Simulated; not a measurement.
Input file:

```
crystal:
  lattice:
    - [0.0, 3.540325, 3.540325]
    - [3.540325, 0.0, 3.540325]
    - [3.540325, 3.540325, 0.0]
  atoms:
    - { symbol: Mg, position: [0.5, 0.5, 0.5] }
    - { symbol: Cd, position: [0.0, 0.0, 0.0] }
    - { symbol: Cd, position: [0.25, 0.25, 0.25] }
    - { symbol: Cd, position: [0.75, 0.75, 0.75] }
basis:
  ecutwfc: 420
  fft_grid_basis: typed
kpoints:
  mp_grid: { grid: [8, 8, 8] }
hamiltonian:
  xc: lda
  pseudopotentials: { kind: paw }
scf:
  occupations: { method: gaussian, width: 0.05 }
  n_extra_bands: 6
output:
  forces: true
  stress: false
  eigenvalues: true
  bader: false
  write_density: false
  volumetric_format: npy
  band_densities:
    - { e_range: [-0.25, 0.25] }
    - { e_range: [-1.2, 0.0] }
    - { e_range: [0.0, 1.2] }
    - { e_range: [-9.43, -6.27] }
    - { e_range: [-6.27, -3.14] }
  dos:
    e_range: [-30, 8]
    de: 0.02
    method: { smearing: { sigma: 0.03, scheme: gaussian } }
    projected: { site_lists: { Cd: [Cd], Mg: [Mg] } }
checkpoint:
  read: start.run
  write: ck
  compress: false
  write_wavefunctions: false
  write_every: 100000
```

Run with:

```sh
dft run input.yaml --threads 1 --pin off --max-ram 2560MiB --backend cpu --events-out ev --progress --plain --runs-dir out
```

The picture shows the conventional cell (a = 7.08 Å, b = 7.08 Å, c = 7.08 Å, α = 90.00°, β = 90.00°, γ = 90.00°).

Space group Fm-3m; the calculation finds a residual pressure of about −5 GPa at this fixed cell. The cell comes from a database of computed structures, not from a measurement.

The calculation used DFT LDA, scalar-relativistic, plane waves, PAW.

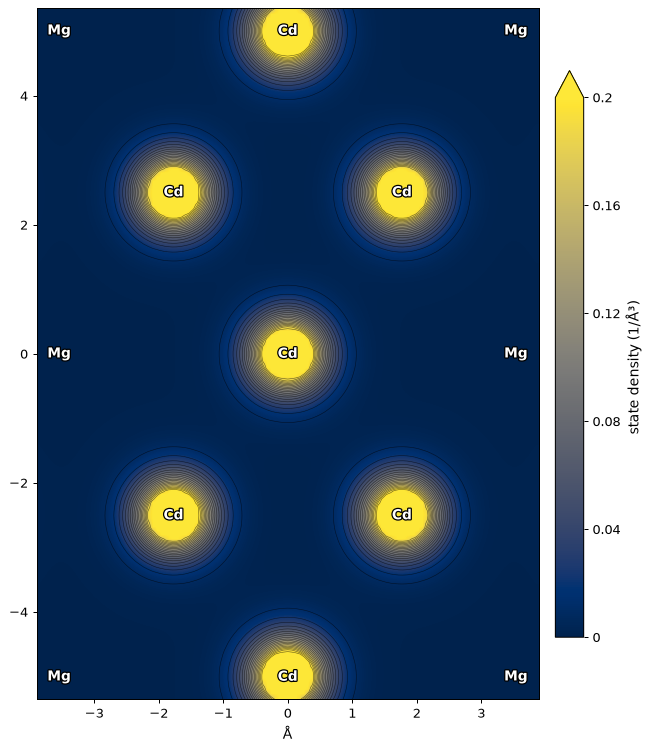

MgCd3. Density of the Kohn–Sham states from −9.4 to −6.3 eV about the Fermi level (the lower third of the occupied valence band), scaled to one electron a cell: a map on the (011) plane of the conventional cell.

In a PAW calculation such maps are meaningful between the atoms, not at the nuclei.

**What is the character of these states?**

Projected on a minimal set of atomic orbitals (Löwdin), they are Cd 4d (95 %). In space (atomic cells sized by Bader volumes) the density divides as Cd over 95 % and Mg little. It nearly vanishes midway along the shortest Cd–Cd contact. It nearly vanishes midway along the shortest Cd–Mg contact. Little of the density lies between the atoms' surroundings.

Run time: 11 s on 1 thread of Arm Neoverse N1, with other jobs on the host, peak memory 0.35 GiB.
